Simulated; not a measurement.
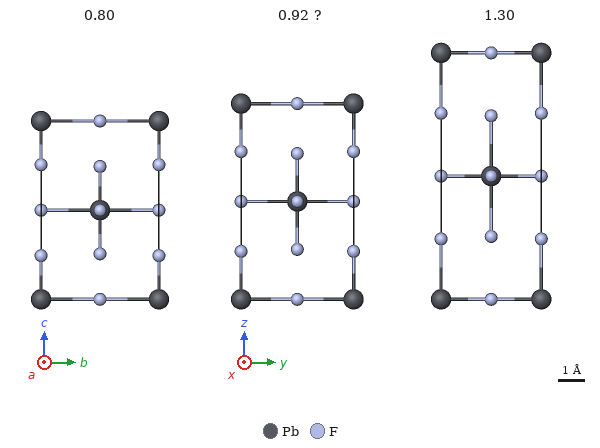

A scan of crystalline PbF4 (I4/mmm): the ratio of the cell's length along z to its lengths across, counted as 1 for the reference, is changed at fixed volume (a c/a path), with the atoms kept at their fractional coordinates. x, y and z are the Cartesian axes of the input. Style: ball-and-stick. Shown: the conventional cell (2 times the calculation's cell), along the a axis. Lengths and directions refer to the drawn axes.

The calculation used DFT PBEsol, scalar-relativistic, plane waves, PAW. (plane-wave cutoff 420 eV; k-point mesh 10 × 10 × 10; occupations gaussian; smearing width 0.05 eV; no spin polarisation). Energies (free energies at the smearing named) are counted from the cell as listed in its source, which wasn't relaxed.

```csv
axial ratio over its reference value,ΔE (meV/atom)
0.80,533
0.85,261
0.92,?
0.96,12
1.00,0
1.05,26
1.10,88
1.20,296
1.30,581
```

One row is withheld. What is its energy?

Answer. A straight line between the two neighbours gives 103 meV/atom. A cubic through the four nearest rows (0.80, 0.85, 0.96, 1.00) gives, with Lagrange weights, (−0.1400)(533) + (0.4655)(261) + (0.9545)(12) + (−0.2800)(0) = 58 meV/atom. The calculation gives 60 meV/atom, so the cubic is 2 meV/atom too low and the straight line 43 meV/atom too high, as the curve bends upwards here.

The whole profile:

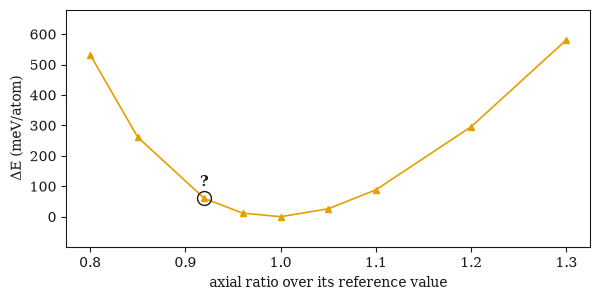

Cost: 9 of the runs behind this (PBEsol single point; inputs of 5 atoms) needed 5 to 7.2 s of wall time each (median 5.6 s), on one thread of Intel Xeon 6975P-C (Granite Rapids). Launch command: `dft run input.yaml --threads 1 --pin off --max-ram 2560MiB --backend cpu --events-out ev --progress --plain --runs-dir out`. The hosts were shared, and the program was a development build.
